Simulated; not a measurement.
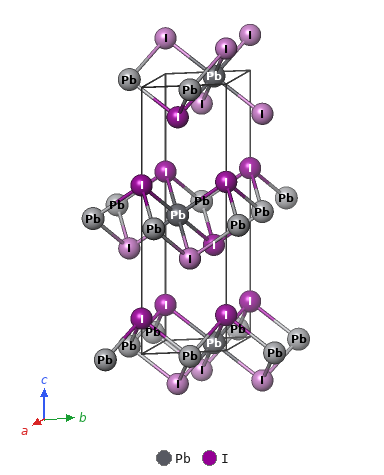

Ball-and-stick model, viewed slightly off an axis. The parallelepiped is the conventional unit cell. Atoms of adjacent cells appear where they bond to atoms in the box, in fainter colours.

PbI$_{2}$, space group P6_3mc (No. 186), a = 4.561 Å, b = 4.561 Å, c = 14.130 Å, α = 90.00°, β = 90.00°, γ = 120.00°. It goes back to a structure as deposited in the Crystallography Open Database. Earlier steps of the study, as a rule a relaxation of our own, may have changed the cell and positions, so they can lie some per cent off the listed ones. The program was used for an electronic-structure calculation on it.

This one geometry was computed with an electronic-structure code (DFT, plane waves, PAW) at three levels of theory: HSE06, r2SCAN and PBE.

Q: How does the band gap change with the level of theory?

A: PBE: a gap of 2.24 eV, direct; r2SCAN: a gap of 2.64 eV, direct; HSE06: a gap of 2.94 eV, direct.

Q: Collect the results in a table.

A:
| level | cutoff (eV) | k-mesh of the run's cell | gap (eV) | pressure (GPa) |
| --- | --- | --- | --- | --- |
| HSE06 | 420 | 6×6×2 | 2.94 | 0.7 |
| r2SCAN | 500 | 6×6×2 | 2.64 | 0.7 |
| PBE | 420 | 6×6×2 | 2.24 | 1.3 |

Gaps are taken on the k-mesh or band path of each run.

Wall time of the runs with 6 atoms in the input: PBE single point, 4.5 s; r2SCAN single point, 8.7 s; HSE06 single point, 4.2 min. They ran on 4 threads of Intel Xeon Platinum 8488C (Sapphire Rapids). Each time covers all that its run computed. The hosts were shared, and the program was a development build.
